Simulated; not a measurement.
CsO: several calculations on one system

## 1. Relaxation

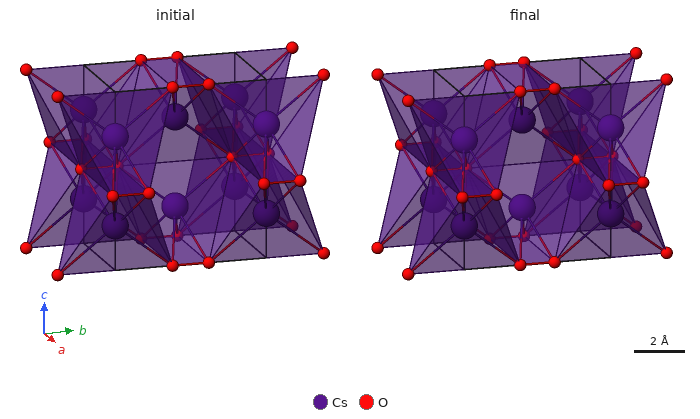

The structure of a crystal of CsO (set up in Immm) (coarse preliminary run) before (left) and after (right) a relaxation, at one scale.

Style: polyhedral. Shown: the conventional cell (2 times the calculation's cell), slightly off an axis. Lengths and directions refer to the drawn axes.

All numbers below come from an electronic-structure code, DFT LDA, scalar-relativistic, plane waves, PAW.

Input
```yaml
crystal:
  lattice:
    - [-2.161, 3.215, 3.7585]
    - [2.161, -3.215, 3.7585]
    - [2.161, 3.215, -3.7585]
  atoms:
    - { symbol: Cs, position: [0.25, 0.25, 0.0] }
    - { symbol: Cs, position: [0.75, 0.75, 0.0] }
    - { symbol: O, position: [0.62, 0.0, 0.62] }
    - { symbol: O, position: [0.38, 0.0, 0.38] }
basis:
  ecutwfc: 420
kpoints:
  mp_grid: { grid: [6, 6, 6] }
hamiltonian:
  xc: lda
scf:
  occupations: { method: gaussian, width: 0.1 }
output:
  forces: true
  stress: true
  eigenvalues: true
relax:
  adjacent_minimum: "off"
  f_tol: 0.05
  max_steps: 80
  cell: { stress_tol: 0.5 }
```

Launched with:
```bash
dft run input.yaml --threads 1 --pin off --max-ram 2560MiB --backend cpu --events-out ev --progress --plain --runs-dir out
```

**What changed between the two?**

The largest moves relative to the cell, 0.016 Å, are those of Cs1, Cs2, O3 and O4. O4 goes along +b. Largest moves by element: O 0.016 Å, Cs 0.016 Å. The volume changes by −8.6 %, with a 4.322 → 4.197 Å (−2.9 %), b 6.430 → 6.227 Å (−3.2 %), c 7.517 → 7.308 Å (−2.8 %). Among the contacts that change: Cs1–O3 2.966 → 2.867 Å, O3–O4 1.543 → 1.462 Å, Cs1–O3 (another image) 3.082 → 3.013 Å. The space group stays Immm (No. 71). Over 4 accepted moves (5 points after the start) the energy falls by 38.1 meV per atom. The largest force component goes from 1.3 to 0.0013 eV/Å. Pressure: −3.79 GPa at the start and −0.24 GPa at the end. The SCF was repeated once at an unchanged geometry on a basis and grid sized afresh for the cell, which shifted the energy by 3.1 meV per atom at most.

## 2. Relaxation

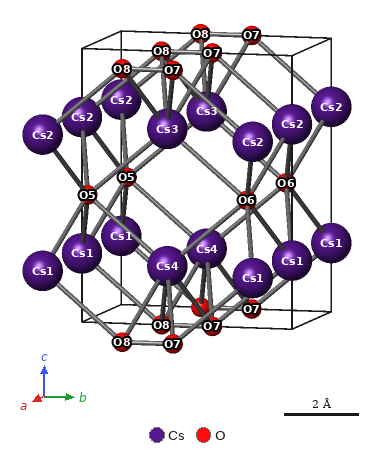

Solid CsO (set up in Immm), before the relaxation. The picture is a ball-and-stick view of the cell of the calculation, repeated 2 × 1 × 1 with one cell outlined, seen slightly off an axis.

Case: biaxial strain in the a-b plane of -4.5 %; c and atoms relaxed.

All numbers below come from DFT LDA, scalar-relativistic, plane waves, PAW.

The input:
```yaml
crystal:
  lattice:
    - [3.9993875218, 0.0, 0.0]
    - [0.0, 5.9274162144, 0.0]
    - [0.0, 0.0, 7.4958542721]
  atoms:
    - { symbol: Cs, position: [0.0, 0.0, 0.2509187464] }
    - { symbol: Cs, position: [0.0, 0.0, 0.7490812536] }
    - { symbol: Cs, position: [0.5, 0.5, 0.7509187464] }
    - { symbol: Cs, position: [0.5, 0.5, 0.2490812536] }
    - { symbol: O, position: [0.5, 0.1210827347, 0.5] }
    - { symbol: O, position: [0.5, 0.8789172653, 0.5] }
    - { symbol: O, position: [0.0, 0.6210827347, 0.0] }
    - { symbol: O, position: [0.0, 0.3789172653, 0.0] }
basis:
  ecutwfc: 420
kpoints:
  mp_grid: { grid: [8, 6, 4] }
hamiltonian:
  xc: lda
scf:
  occupations: { method: gaussian, width: 0.02 }
output:
  forces: true
  stress: true
  eigenvalues: true
  write_density: true
  write_potential: true
  elf: true
  volumetric_format: npy
relax:
  adjacent_minimum: "off"
  f_tol: 0.008
  max_steps: 40
  cell: { stress_tol: 0.015, fix: [a, b, gamma] }
```

Run as
```bash
dft run input.yaml --threads 1 --pin off --max-ram 2560MiB --backend cpu --events-out ev --progress --plain --runs-dir out
```

### Where does the relaxation end?

The largest moves relative to the cell, 0.010 Å, are those of O5, O6, O7 and O8. O5 goes along +b. By element the largest moves are O 0.010 Å, Cs 0.002 Å. Cell: a unchanged at 3.999 Å, b unchanged at 5.927 Å, c 7.496 → 7.528 Å (+0.4 %). Volume +0.4 %. Among the contacts that change: O5–O6 1.435 → 1.456 Å, Cs1–O5 2.828 → 2.838 Å. The space group stays Immm (No. 71). Over 4 accepted moves (6 points after the start) the energy falls by 1.4 meV per atom. Largest force component: 0.5 eV/Å at the start, 0.0018 eV/Å at the end. Pressure: 2.66 GPa at the start and 2.04 GPa at the end. The SCF was repeated twice at an unchanged geometry on a basis and grid sized afresh for the cell, which shifted the energy by 0.2 meV per atom at most.

Step by step:

```csv
step,"E − E(0), meV/atom","largest force component, eV/Å","pressure, GPa","volume, Å³/atom",note
0,0.00,0.5046,2.66,22.212,
1,-0.36,0.2772,2.06,22.311,
2,-1.19,0.0105,2.07,22.290,
3,-1.21,0.0007,2.08,22.282,
4,-1.41,0.0007,2.10,22.282,"same geometry, new basis"
5,-1.34,0.0017,2.04,22.308,
6,-1.41,0.0018,2.04,22.308,"same geometry, new basis"
```

## 3. Series

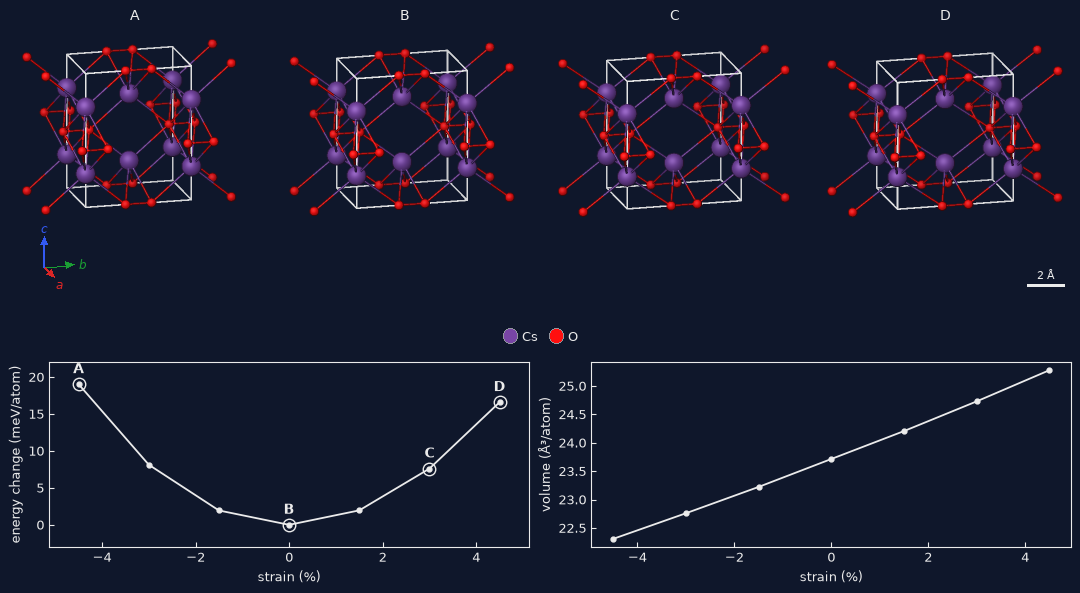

Members of a series of calculations on crystalline CsO (set up in Immm), marked on the first curve. The picture is a ball-and-stick view of the cell of the calculation, seen slightly off an axis.

All numbers below come from DFT LDA, scalar-relativistic, plane waves, PAW. (plane-wave cutoff 420 eV; k-point mesh 8 × 6 × 4; occupations gaussian; smearing width 0.02 eV; no spin polarisation)

Describe the series.

Biaxial strain in the a–b plane, c and atoms relaxed. A (strain −4.5 %): energy change 19.0 meV/atom, volume 22.31 Å³ per atom. B (strain 0.0 %): energy change 0.0 meV/atom, volume 23.71 Å³ per atom. C (strain 3.0 %): energy change 7.6 meV/atom, volume 24.73 Å³ per atom. D (strain 4.5 %): energy change 16.6 meV/atom, volume 25.28 Å³ per atom. The rest compares A with D. The volume changes by +13.3 %, with a 3.999 → 4.376 Å (+9.4 %), b 5.927 → 6.486 Å (+9.4 %), c 7.528 → 7.124 Å (−5.4 %). Among the bonded contacts that change: Cs–O 2.926 → 3.094 Å, Cs–O 2.838 → 2.899 Å, O–O 1.456 → 1.465 Å.

Wall time of the runs, where recorded: LDA single point (8 atoms), 22 s; LDA cell relaxation (7 runs, 4 to 8 atoms), 38 s to 3.6 min each. They ran on one thread of Intel Xeon Platinum 8375C (Ice Lake). The times give a sense of scale, and aren't a controlled comparison. The hosts were shared with other jobs. The program was a development build.
